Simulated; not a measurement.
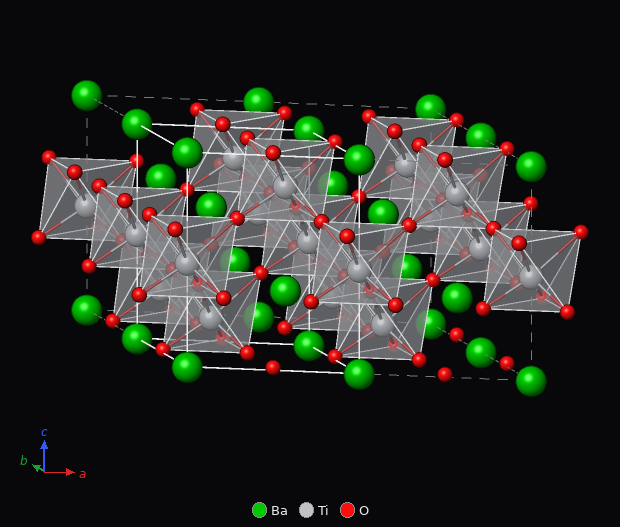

Polyhedra are drawn about Ti (bonds: O–Ti below 2.4 Å); other atoms are plain spheres.

BaTiO3 (space group R3m, No. 160). Coordinates: coordinates from a relaxation with DFT, r2SCAN, plane waves, PAW.

Sharing among the drawn polyhedra:

```csv
site,polyhedron,corner-sharing neighbours,edge-sharing,face-sharing,bond (Å)
Ti,TiO6 octahedron,6,0,0,1.87–2.16
```

They form a three-dimensional framework of corner-sharing octahedra.

Cost: the r2SCAN relaxation behind this (5 atoms in its input) took 62 s of wall time on 2 threads of AMD EPYC 7R13 (Zen 3), with a peak memory of 0.64 GiB. The host was shared with other jobs. The program was a development build.
